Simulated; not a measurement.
# SrIF: molecular dynamics (part 1 of 2)

- system: SrIF (P4/nmm, 18 atoms in the cell)
- method: DFT PBE+D3(BJ), scalar-relativistic, plane waves, PAW, no spin polarisation

The structure derives from a Materials Project entry. Some settings of this run were made unusual or wrong on purpose. Figures and captions count atoms from 1; the log counts them from 0 in places.

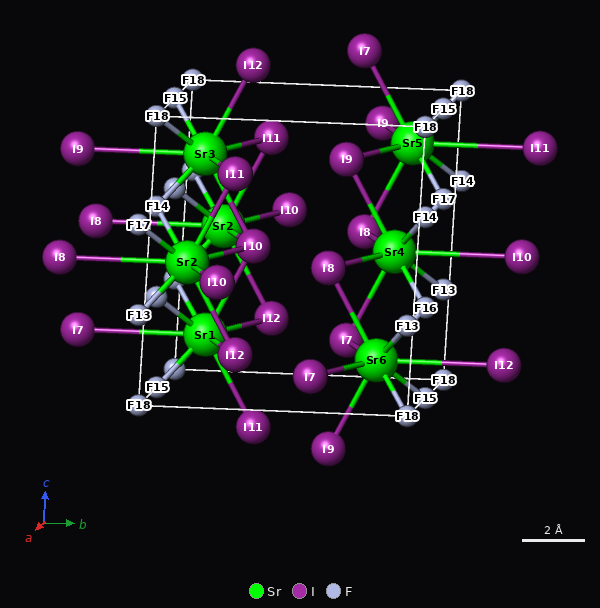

**Figure 1.** The starting structure (ball-and-stick view of the cell of the calculation, seen slightly off an axis; bonded neighbours outside the cell are drawn too; atoms are numbered from 1 in the order of the input).

### The input
```yaml
crystal:
  lattice:
    - [-4.27610854, -4.27610854, 0.0]
    - [0.0, 0.0, 8.97879985]
    - [-4.27610854, 8.55221708, 0.0]
  atoms:
    - { symbol: Sr, position: [0.3333333333, 0.14782338, 0.1666666667] }
    - { symbol: Sr, position: [0.0, 0.14782338, 0.5] }
    - { symbol: Sr, position: [0.6666666667, 0.14782338, 0.8333333333] }
    - { symbol: Sr, position: [0.5, 0.85217662, 0.5] }
    - { symbol: Sr, position: [0.1666666667, 0.85217662, 0.8333333333] }
    - { symbol: Sr, position: [0.8333333333, 0.85217662, 0.1666666667] }
    - { symbol: I, position: [0.3333333333, 0.67335529, 0.1666666667] }
    - { symbol: I, position: [0.0, 0.67335529, 0.5] }
    - { symbol: I, position: [0.6666666667, 0.67335529, 0.8333333333] }
    - { symbol: I, position: [0.5, 0.32664471, 0.5] }
    - { symbol: I, position: [0.1666666667, 0.32664471, 0.8333333333] }
    - { symbol: I, position: [0.8333333333, 0.32664471, 0.1666666667] }
    - { symbol: F, position: [0.1666666667, 0.0, 0.3333333333] }
    - { symbol: F, position: [0.8333333333, 0.0, 0.6666666667] }
    - { symbol: F, position: [0.5, 0.0, 0.0] }
    - { symbol: F, position: [0.6666666667, 0.0, 0.3333333333] }
    - { symbol: F, position: [0.3333333333, 0.0, 0.6666666667] }
    - { symbol: F, position: [0.0, 0.0, 0.0] }
basis:
  ecutwfc: 420
kpoints:
  mp_grid: { grid: [2, 1, 2], shift: [0.5, 0.0, 0.5] }
hamiltonian:
  xc: pbe
  dispersion: d3bj
scf:
  occupations: { method: fermi_dirac, width: 0.02 }
  lower_state_search: "off"
  convergence: { dr2_threshold: 1.0e-07 }
output:
  forces: true
  stress: true
md:
  timestep: 8.0
  n_steps: 28
  ensemble: npt_langevin
  temperature: 200.0
  initial_velocities: maxwell_boltzmann
  seed: 45344
  friction: 0.05
  pressure: 2.0
```

Launched with:
```bash
dft run input.yaml --threads 4 --pin off --max-ram 5120MiB --backend cpu --events-out ev --progress --plain --runs-dir out
```

### What the program printed
```
Warning: md: disabling space-group detection — thermal motion breaks the input geometry's symmetry, so no spatial operation reduces the k-mesh or symmetrises the density; time reversal is kept, so that k and −k are solved as one point where they differ and the mesh holds both, and exact exchange and, on two spinor components, a DFT+U term hold to it where the run has them: on two components no moment then forms, and a state that bears one, which a typed moment (crystal.atoms[].spin; refused beside efield: under a hybrid functional) reaches, can lie lower, under hf by electronvolts; crystal.symmetry.detect: false (a key that needs symmetry detection or time reversal refuses this as the deck is read) with time_reversal: false beside it drops time reversal too
Warning: md.ensemble: scf.convergence.dr2_threshold = 1e-7 eV (the SCF's general default) is looser than the 9e-8 eV advised for a trajectory that moves its cell on the stress, at its friction, temperature and timestep (5e-9 eV for each atom of the cell: 18). What an SCF threshold leaves in a stress goes as its square root, and in the free energy as the threshold itself, and one threshold admits the most on a small cell: of the crystals measured, under no hybrid functional and no lock of the moments, on runs that ended without the residual-converged pass, on stresses that held no estimate of that error, the worst erred by over 100 MPa in a component at 1e-7 eV an atom and by under 5 at 1e-10. Set scf.convergence.dr2_threshold to 9e-8 eV or tighter. The threshold is an SCF's pass mark: one that does not reach it within its budget of iterations ends unconverged, or closes short of it on a stop that the run arms, and scf.convergence.dr2_threshold's page says what that costs each kind of run
Engine: dft, aarch64-unknown-linux-gnu
Pseudopotentials: kind: paw
Pseudopotential: Sr, paw, valence charge 10, recommended cutoff 420 eV (normal), Sr.paw
Pseudopotential: I, paw, valence charge 17, recommended cutoff 420 eV (normal), I.paw
Pseudopotential: F, paw, valence charge 7, recommended cutoff 420 eV (normal), F.paw
Functional definition: PBE
  parameter kappa = 0.804
  parameter beta = 0.06672455060314922
  exchange = pbe_x(kappa = kappa, mu = beta*pi^2/3)
  correlation = pbe_c(beta = beta)
Crystal: 18 atoms, lattice volume = 492.535 Å³
Basis set: ecut = 420 eV (smoothed over ±3.0 %; plane waves to 437.0 eV, density to 1747.9 eV), 10235 PW (Γ), exchange–correlation on 90×128×144 points (8 copies of the dense FFT grid, shifted against one another)
Bands: 123, of which v1, the nominal top of the filled ones, is band 102 counted from 1 (101 counted from 0)
Symmetry: 1 space group operations
k-points: 2 of 4 (time reversal used)
Non-local potential: Sr, projectors of the file, l = 0: 3, l = 1: 2, l = 2: 2
Non-local potential: I, projectors of the file, l = 0: 2, l = 1: 2, l = 2: 2, l = 3: 2
Non-local potential: F, projectors of the file, l = 0: 2, l = 1: 2, l = 2: 1
PAW form: soft (Blöchl's): semilocal exchange-correlation on the pseudo side does not see the compensation charge
PAW one-centre angular grid: Sr, 110 points (default); XC on 64 Gauss nodes
PAW one-centre angular grid: I, 590 points (default); XC on 64 Gauss nodes
PAW one-centre angular grid: F, 110 points (default); XC on 64 Gauss nodes
Initial density: superposition of atomic densities (neutral atoms: chi_scale 0, normalization atom), corrected by the library's trained network
Initial wavefunctions: pseudopotential atomic-orbital guess
Functional: x = pbe(κ = 0.804, μ = 0.2195149727645171), c = pbe(β = 0.06672455060314922)
SCF iter   1: F=—  HF=-71231.728389 eV  |F-HF|=—  |Δ(HF+E_count)|=         —  Δρ=9.04e-4  dr2=2.87e-3  ethr=1.77e-3  ⟨swp⟩=11.0  Hψ=1391  notcnv=0  defer=6
preconditioner: auto → Resta (q_TF=auto, 2.356 Å⁻¹)  ε∞=2.9  [insulator: Δε(μ)=4.958 eV  Ē_g=13.183 eV  σ=0.020 eV  W_gap=1.00  n_scr=106 (ndim 8)  ℏωp=18.3 eV  f_vac=0.061  D(μ)=0.00/eV (n_scr^D=0)  ε∞_Penn≈2.9]
SCF iter   2: F=—  HF=-71231.732689 eV  |F-HF|=—  |Δ(HF+E_count)|=   4.30e-3  Δρ=5.66e-4  dr2=1.19e-3  ethr=1.40e-6  ⟨swp⟩=3.0  Hψ=657  notcnv=0  defer=22
SCF iter   3: F=—  HF=-71231.734018 eV  |F-HF|=—  |Δ(HF+E_count)|=   1.33e-3  Δρ=3.02e-4  dr2=2.65e-4  ethr=5.83e-7  ⟨swp⟩=2.0  Hψ=352  notcnv=0  defer=22
SCF iter   4: F=—  HF=-71231.734340 eV  |F-HF|=—  |Δ(HF+E_count)|=   3.23e-4  Δρ=9.15e-5  dr2=2.80e-5  ethr=1.30e-7  ⟨swp⟩=2.0  Hψ=349  notcnv=0  defer=22
SCF iter   5: F=—  HF=-71231.734601 eV  |F-HF|=—  |Δ(HF+E_count)|=   2.61e-4  Δρ=3.56e-5  dr2=5.20e-6  ethr=1.37e-8  ⟨swp⟩=2.0  Hψ=421  notcnv=0  defer=22
SCF iter   6: F=—  HF=-71231.734605 eV  |F-HF|=—  |Δ(HF+E_count)|=   3.23e-6  Δρ=7.85e-6  dr2=3.32e-7  ethr=2.55e-9  ⟨swp⟩=2.0  Hψ=348  notcnv=0  defer=22
SCF iter   7: F=-71231.734605 eV  HF=-71231.734605 eV  |F-HF|=8.92e-9  |Δ(HF+E_count)|=   4.09e-7  Δρ=1.90e-6  dr2=1.79e-8  ethr=4.90e-11  ⟨swp⟩=5.0  Hψ=917  notcnv=0
SCF 1 converged in 7 iterations: F = -71231.734605 eV  dr2 = 1.79e-8
  greatest PAW one-centre occupation: 0.999 electrons in one spin orbital (limit 2), on the I atom at site 8 (counted from 0), in its partial waves of l = 2
md step     0: t =     0.00 fs  T =   188.9 K  F+E_penalty+E_count = -71231.73460506 eV  E_kin = 0.439484 eV  conserved = -71225.25364673 eV  P_inst = -0.4412 GPa  V = 492.5349 Å³  selection 1  (7 SCF iters)
Crystal: 18 atoms, lattice volume = 492.161 Å³
Initial density: handed on by an earlier stage of this run
Initial wavefunctions: those handed on with the density
iter 1 solved again at ethr=2.63e-5 eV; its pass at ethr=3.10e-3 eV (dr2=5.37e-2 eV) is discarded
SCF iter   1: F=—  HF=-71231.729240 eV  |F-HF|=—  |Δ(HF+E_count)|=         —  Δρ=4.42e-3  dr2=5.10e-2  ethr=2.63e-5  ⟨swp⟩=11.0  Hψ=1563  notcnv=0  defer=1
preconditioner: auto → Resta (q_TF=auto, 2.356 Å⁻¹)  ε∞=2.9  [insulator: Δε(μ)=4.961 eV  Ē_g=13.170 eV  σ=0.020 eV  W_gap=1.00  n_scr=106 (ndim 8)  ℏωp=18.3 eV  f_vac=0.059  D(μ)=0.00/eV (n_scr^D=0)  ε∞_Penn≈2.9]
SCF iter   2: F=—  HF=-71231.712817 eV  |F-HF|=—  |Δ(HF+E_count)|=   1.64e-2  Δρ=1.98e-3  dr2=9.02e-3  ethr=2.50e-5  ⟨swp⟩=4.5  Hψ=453  notcnv=0  defer=1
SCF iter   3: F=—  HF=-71231.710044 eV  |F-HF|=—  |Δ(HF+E_count)|=   2.77e-3  Δρ=4.84e-4  dr2=4.94e-4  ethr=4.42e-6  ⟨swp⟩=2.5  Hψ=424  notcnv=0  defer=12
SCF iter   4: F=—  HF=-71231.709964 eV  |F-HF|=—  |Δ(HF+E_count)|=   8.00e-5  Δρ=1.72e-4  dr2=4.18e-5  ethr=2.42e-7  ⟨swp⟩=2.0  Hψ=361  notcnv=0  defer=12
SCF iter   5: F=—  HF=-71231.710235 eV  |F-HF|=—  |Δ(HF+E_count)|=   2.71e-4  Δρ=3.17e-5  dr2=2.61e-6  ethr=2.05e-8  ⟨swp⟩=2.0  Hψ=334  notcnv=0  defer=12
SCF iter   6: F=—  HF=-71231.710236 eV  |F-HF|=—  |Δ(HF+E_count)|=   9.16e-7  Δρ=6.44e-6  dr2=2.29e-7  ethr=1.28e-9  ⟨swp⟩=2.0  Hψ=402  notcnv=0  defer=12
SCF iter   7: F=-71231.710236 eV  HF=-71231.710236 eV  |F-HF|=2.76e-8  |Δ(HF+E_count)|=   1.81e-7  Δρ=3.72e-6  dr2=4.36e-8  ethr=4.90e-11  ⟨swp⟩=5.0  Hψ=925  notcnv=0
SCF 2 converged in 7 iterations: F = -71231.710236 eV  dr2 = 4.36e-8
  greatest PAW one-centre occupation: 0.999 electrons in one spin orbital (limit 2), on the I atom at site 10 (counted from 0), in its partial waves of l = 2
md step     1: t =     8.00 fs  T =   162.5 K  F+E_penalty+E_count = -71231.71023645 eV  E_kin = 0.378153 eV  conserved = -71225.25271101 eV  P_inst = -0.4074 GPa  V = 492.1610 Å³  selection 1  (7 SCF iters, 3 dispersion substeps)
[... from here on the SCF iterations and repeated set-up lines of each step are left out, up to the last step ...]
SCF 3 converged in 7 iterations: F = -71231.654623 eV  dr2 = 1.96e-8
md step     2: t =    16.00 fs  T =   174.5 K  F+E_penalty+E_count = -71231.65462289 eV  E_kin = 0.406090 eV  conserved = -71225.25246244 eV  P_inst = -0.2885 GPa  V = 491.4487 Å³  selection 1  (7 SCF iters, 3 dispersion substeps)
SCF 4 converged in 7 iterations: F = -71231.596554 eV  dr2 = 1.10e-8
md step     3: t =    24.00 fs  T =   174.1 K  F+E_penalty+E_count = -71231.59655399 eV  E_kin = 0.405147 eV  conserved = -71225.25011002 eV  P_inst = -0.1859 GPa  V = 490.7230 Å³  selection 1  (7 SCF iters, 3 dispersion substeps)
SCF 5 converged in 7 iterations: F = -71231.556284 eV  dr2 = 6.12e-9
md step     4: t =    32.00 fs  T =   139.9 K  F+E_penalty+E_count = -71231.55628436 eV  E_kin = 0.325574 eV  conserved = -71225.25032161 eV  P_inst = -0.1254 GPa  V = 490.1462 Å³  selection 1  (7 SCF iters, 3 dispersion substeps)
SCF 6 converged in 7 iterations: F = -71231.519381 eV  dr2 = 1.70e-8
md step     5: t =    40.00 fs  T =   154.7 K  F+E_penalty+E_count = -71231.51938141 eV  E_kin = 0.359822 eV  conserved = -71225.25259539 eV  P_inst = -0.0613 GPa  V = 489.8166 Å³  selection 1  (7 SCF iters, 3 dispersion substeps)
SCF 7 converged in 7 iterations: F = -71231.463605 eV  dr2 = 2.20e-8
md step     6: t =    48.00 fs  T =   128.9 K  F+E_penalty+E_count = -71231.46360464 eV  E_kin = 0.300012 eV  conserved = -71225.25255952 eV  P_inst = -0.0285 GPa  V = 489.5087 Å³  selection 1  (7 SCF iters, 3 dispersion substeps)
SCF 8 converged in 6 iterations: F = -71231.401553 eV  dr2 = 7.20e-8
md step     7: t =    56.00 fs  T =   127.7 K  F+E_penalty+E_count = -71231.40155290 eV  E_kin = 0.297118 eV  conserved = -71225.24983194 eV  P_inst = 0.0020 GPa  V = 489.3933 Å³  selection 1  (6 SCF iters, 3 dispersion substeps)
SCF 9 converged in 7 iterations: F = -71231.401295 eV  dr2 = 2.08e-8
md step     8: t =    64.00 fs  T =   226.5 K  F+E_penalty+E_count = -71231.40129465 eV  E_kin = 0.527042 eV  conserved = -71225.25395487 eV  P_inst = 0.0260 GPa  V = 489.0591 Å³  selection 1  (7 SCF iters, 3 dispersion substeps)
SCF 10 converged in 7 iterations: F = -71231.434638 eV  dr2 = 4.79e-8
md step     9: t =    72.00 fs  T =   218.5 K  F+E_penalty+E_count = -71231.43463817 eV  E_kin = 0.508417 eV  conserved = -71225.25260233 eV  P_inst = -0.0272 GPa  V = 488.3961 Å³  selection 1  (7 SCF iters, 3 dispersion substeps)
SCF 11 converged in 7 iterations: F = -71231.453941 eV  dr2 = 2.66e-8
md step    10: t =    80.00 fs  T =   233.3 K  F+E_penalty+E_count = -71231.45394106 eV  E_kin = 0.542897 eV  conserved = -71225.25522285 eV  P_inst = -0.0906 GPa  V = 488.1573 Å³  selection 1  (7 SCF iters, 3 dispersion substeps)
SCF 12 converged in 7 iterations: F = -71231.449282 eV  dr2 = 5.26e-8
md step    11: t =    88.00 fs  T =   208.5 K  F+E_penalty+E_count = -71231.44928183 eV  E_kin = 0.485090 eV  conserved = -71225.25529848 eV  P_inst = -0.1450 GPa  V = 487.6960 Å³  selection 1  (7 SCF iters, 3 dispersion substeps)
SCF 13 converged in 7 iterations: F = -71231.409430 eV  dr2 = 8.67e-8
md step    12: t =    96.00 fs  T =   272.4 K  F+E_penalty+E_count = -71231.40942982 eV  E_kin = 0.633689 eV  conserved = -71225.25554189 eV  P_inst = -0.0982 GPa  V = 486.8385 Å³  selection 1  (7 SCF iters, 3 dispersion substeps)
SCF 14 converged in 7 iterations: F = -71231.352332 eV  dr2 = 3.47e-8
```

Cost: the PBE+D3(BJ) dynamics run behind this (18 atoms in its input) took 3.6 min on 4 threads (processor not recorded). The program was a development build.
